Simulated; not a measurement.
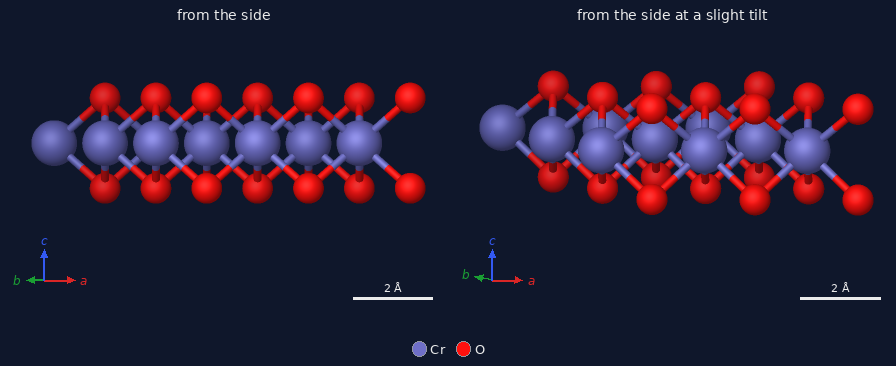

A ball-and-stick picture of a periodic sheet, seen from the side and from the side at a slight tilt. The surface normal points up in side views; the vacuum is left out. 3×3 cells are drawn in the plane, with atoms at the edges repeated.

The cell holds 1 Cr, 2 O.

What is exposed at the top and at the bottom?

Answer. The top face ends in O, the bottom face in O. The two faces are alike.

What is the slab's thickness, atom centre to atom centre?

Answer. About 2.3 Å from the lowest to the highest atom.

Write the layer sequence, upper face first.

Answer. Three planes: O / Cr / O.

What is bonded to what?

Answer. The coordination shell of Cr holds six O in a distorted trigonal prismatic arrangement at about 1.9 Å. The O atoms are each bonded to three Cr in a trigonal pyramidal arrangement at about 1.9 Å. Some metal-metal contacts may not be counted. The contacts within bonding distance build CrO2 layers parallel to the surface.

Provenance: a structure listed in the Materials Project, with elements exchanged, so it need not be a known form of the compound. The final geometry of a relaxation with DFT PBEsol, scalar-relativistic, plane waves, PAW is shown.

Time and hardware: the PBEsol cell relaxation behind this (3 atoms in its input) took 56 s of wall time on one thread of virtual AMD Turin (Zen 5), with a peak memory of 0.52 GiB. Launch command: `dft run input.yaml --threads 1 --pin off --max-ram 2560MiB --backend cpu --events-out ev --progress --plain --runs-dir out`. The host was shared, and the program was a development build.
